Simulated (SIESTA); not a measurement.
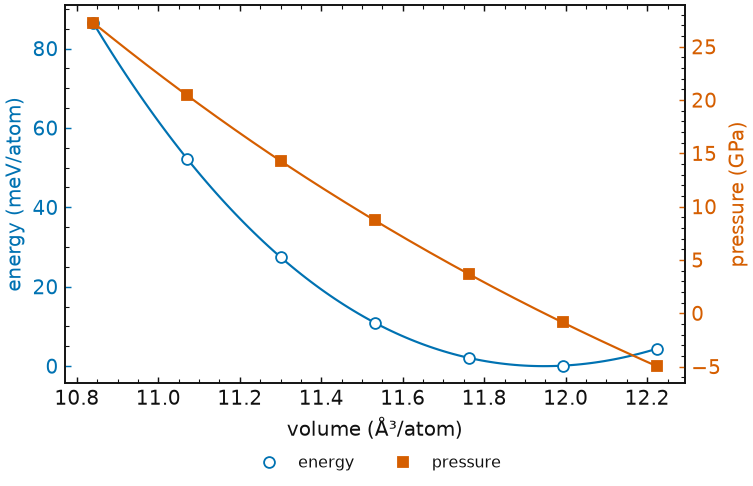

The plot gives the computed energy and pressure against volume for HfO₂, space group P2_1/c (No. 14).

Cell as given: a = 5.118 Å, b = 5.186 Å, c = 5.284 Å, α = 90.00°, β = 99.35°, γ = 90.00°; 12 atoms.

How it was computed, with SIESTA 5.4.2: DFT in numerical atomic orbitals with pseudopotentials, no spin polarisation; energies at scaled volumes of the given cell, shape and fractions fixed, counted from the fit's minimum, third-order Birch-Murnaghan fit. Level: PBE.

```json
{"setting": "k mesh", "value": "5×5×5"}
{"setting": "occupations", "value": "Fermi–Dirac"}
{"setting": "smearing width", "value": "0.05 eV"}
{"setting": "potentials", "value": "PseudoDojo 0.4 standard, converted to PSML, two zetas on semicore shells"}
{"setting": "program settings", "value": "basis DZP, mesh cutoff 800 Ry"}
```

Question: Give the fitted equation-of-state parameters.

Answer: A third-order Birch–Murnaghan fit gives V0 = 11.95 Å³/atom, B0 = 228 GPa and B′ = 4.3.

Question: What does the pressure do across the range?

Answer: It falls from 27.27 GPa at volume 10.84 Å³/atom to −4.96 GPa at 12.22 Å³/atom, and changes sign near 11.95 Å³/atom.

Keep in mind: mulliken charges mean little with such far-reaching orbitals; short basis over semicore shells; the atomic fractions, and in a volume scan the shape, are frozen while scaling, which makes layered, chain and framework solids too stiff.

Run time: a run of the PBE equation of state behind this (12 atoms in its input) took 22 min on one thread of Intel Xeon 6975P-C (Granite Rapids). The host was shared with other jobs, which can slow a run.
